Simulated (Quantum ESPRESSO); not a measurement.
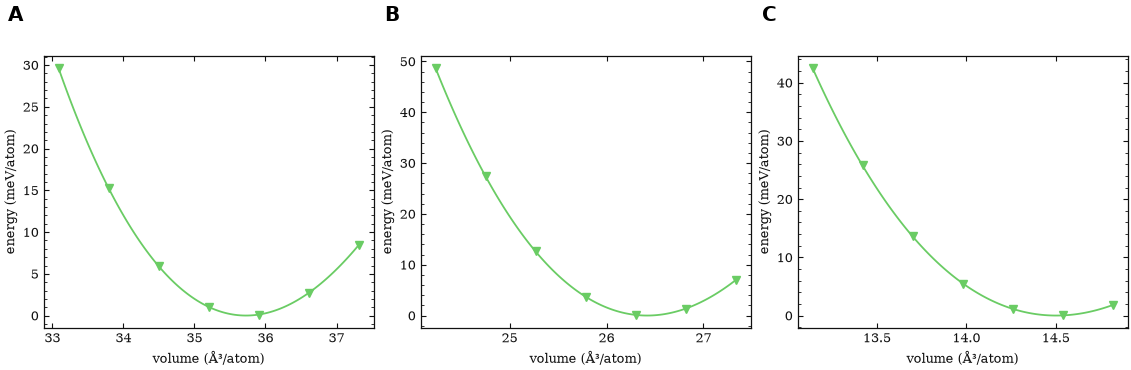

Each panel shows the energy against volume for one of these solids: Si, I4/mmm (No. 139); Te, Imma (No. 74); ZrSe₂, P-3m1 (No. 164).

Calculation (Quantum ESPRESSO 7.5): plane-wave DFT, no spin polarisation; energies at scaled volumes of the given cell, shape and fractions fixed, counted from the fit's minimum, third-order Birch-Murnaghan fit. Level: PBE.

### Which panel belongs to which solid?

A is Te (energy from 0.11 meV/atom to 29.64 meV/atom, V0 35.73 Å³/atom, B0 41.8 GPa); B is ZrSe₂ (energy from 0.12 meV/atom to 48.70 meV/atom, V0 26.42 Å³/atom, B0 74.9 GPa); C is Si (energy from 0.07 meV/atom to 42.52 meV/atom, V0 14.5 Å³/atom, B0 87.6 GPa).

For Si, limits of the calculation: the atomic fractions, and in a volume scan the shape, are frozen while scaling, which makes layered, chain and framework solids too stiff.

For Te, limits of the calculation: the atomic fractions, and in a volume scan the shape, are frozen while scaling, which makes layered, chain and framework solids too stiff.

For ZrSe₂, limits of the calculation: the atomic fractions, and in a volume scan the shape, are frozen while scaling, which makes layered, chain and framework solids too stiff.

Cost: 3 timed runs behind this (PBE equation of state) needed 80 s to 8.7 min of wall time each, on 1 to 2 threads or MPI ranks of Arm Neoverse V1 or Intel Xeon Platinum 8375C (Ice Lake). Launch command of the longest: `OMP_NUM_THREADS=1 mpirun -n 2 pw.x -nk 2 -in pw.in > pw.out`. The hosts were shared with other jobs.
